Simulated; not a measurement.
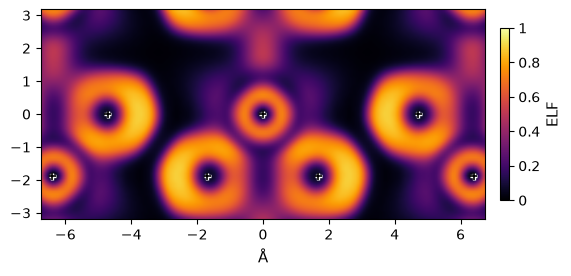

The electron localisation function on a plane through atoms (crosses mark nuclei in the plane).

Theory: DFT PBE+D3(BJ), scalar-relativistic, plane waves, PAW.

Candidates:
A. WSe$_{2}$, a = 3.28 Å, b = 3.28 Å, c = 12.79 Å, α = 90.00°, β = 90.00°, γ = 120.00°. Space group P6₃/mmc; a cell that goes back to a database of computed crystals (as listed there, or changed since), not necessarily the ambient phase; PAW files of the earlier set (soft_1).
B. SnO (slab), a = 3.94 Å, b = 3.38 Å, c = 22.83 Å, α = 90.00°, β = 90.00°, γ = 90.00°. PAW files of the earlier set (soft_1).

Q: Which candidate gave the map?

A: Candidate A: WSe$_{2}$ on the (110) plane of the conventional cell, which holds W and Se. W–Se (2.53 Å): the ELF is about 0.55 at the midpoint.

Of two timed runs behind this (inputs of 6 to 8 atoms), the shorter needed 4.9 min of wall time and the longer 13 min, on 1 to 2 threads of Arm Neoverse N1 or Intel Xeon Platinum 8259CL (Skylake/Cascade Lake). The hosts were shared, and the program was a development build.
